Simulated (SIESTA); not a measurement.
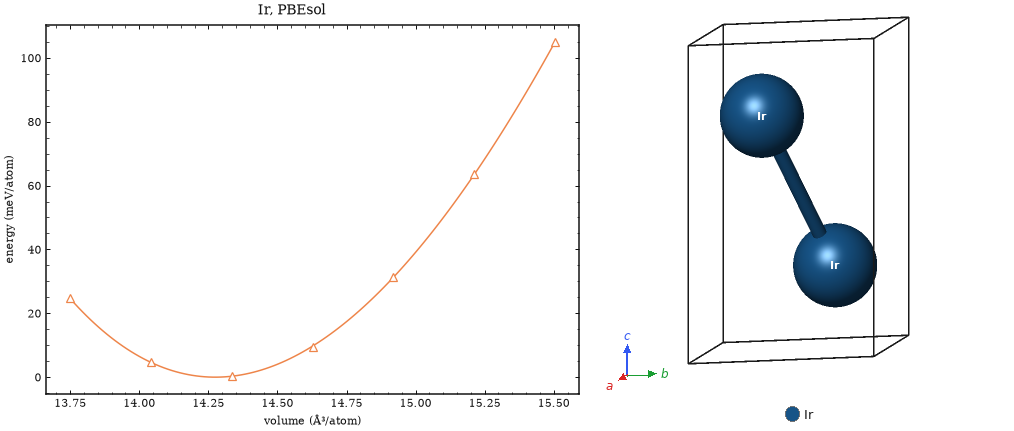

The plot gives the computed energy against volume for Ir, space group P6_3/mmc (No. 194). The conventional cell is drawn beside the plot.

Cell as given: a = 2.751 Å, b = 2.751 Å, c = 4.462 Å, α = 90.00°, β = 90.00°, γ = 120.00°; 2 atoms.

Computed with SIESTA 5.4.2: DFT in numerical atomic orbitals with pseudopotentials, no spin polarisation; energies at scaled volumes of the given cell, shape and fractions fixed, counted from the fit's minimum, third-order Birch-Murnaghan fit. Level: PBEsol.

k mesh 11×11×6; occupations Fermi–Dirac; smearing width 0.05 eV; potentials PseudoDojo 0.4 standard, converted to PSML, two zetas on semicore shells; program settings basis DZP, mesh cutoff 800 Ry.

Question: What equilibrium volume and bulk modulus follow from the curve?

Answer: A third-order Birch–Murnaghan fit gives V0 = 14.28 Å³/atom, B0 = 378 GPa and B′ = 5.3.

Keep in mind: mulliken charges mean little with such far-reaching orbitals; potentials made for another functional; short basis over semicore shells; valence orbitals made in semicore potential; the atomic fractions, and in a volume scan the shape, are frozen while scaling, which makes layered, chain and framework solids too stiff.

The PBEsol equation of state behind this (2 atoms in its input) took 7.2 min of wall time on one thread of Intel Xeon Platinum 8259CL (Skylake/Cascade Lake). The host was shared with other jobs, which can slow a run.
